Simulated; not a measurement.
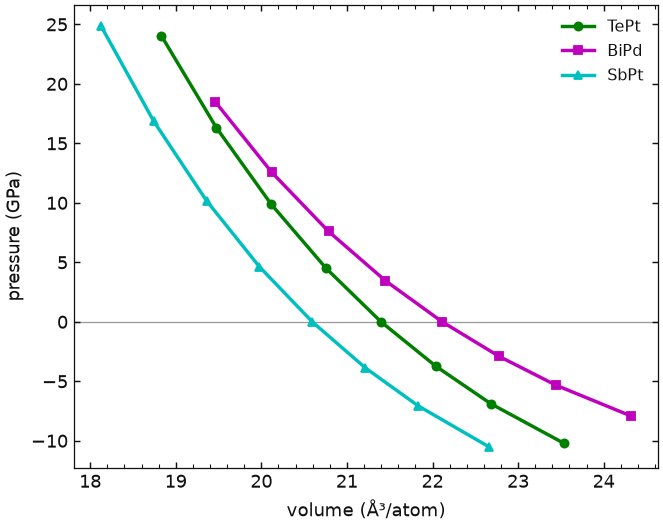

The figure shows the pressure against volume, with one curve for each compound, for BiPd, SbPt and TePt (all in space group P6_3/mmc (No. 194)).

How it was computed, with an electronic-structure code: third-order Birch-Murnaghan fit to density functional energies at scaled volumes of the given relaxed cell, shape and atoms relaxed at each volume (as far as symmetry leaves them free); energies count from the fitted minimum; plane waves with PAW datasets, Γ-centred k mesh. Level: PBEsol, no spin polarisation.

- wave cutoff: 420 eV
- k mesh: 12×12×8
- occupations: Gaussian
- smearing width: 0.1 eV

### Order the curves by fitted equilibrium volume, smallest first.

SbPt 20.59, TePt 21.40, BiPd 22.11 Å³/atom.

### Order the curves by fitted bulk modulus, smallest first.

BiPd 105, TePt 137, SbPt 141 GPa.

### For TePt: read off the course of the pressure.

It falls from 24.05 GPa at volume 18.831 Å³/atom to −10.22 GPa at 23.538 Å³/atom, and changes sign near 21.40 Å³/atom.

### For BiPd: read off the course of the pressure.

It falls from 18.50 GPa at volume 19.460 Å³/atom to −7.93 GPa at 24.324 Å³/atom, and changes sign near 22.11 Å³/atom.

Wall times with 4 atoms in the input, where recorded: PBEsol fixed-volume relaxation (21 runs), 29 to 97 s each; PBEsol cell relaxation (3 runs), 77 to 82 s each. They ran on one thread of various Arm Neoverse and Intel Xeon processors. The times give a sense of scale, and aren't a controlled comparison. The hosts were shared, so the times are rough. The program was a development build.
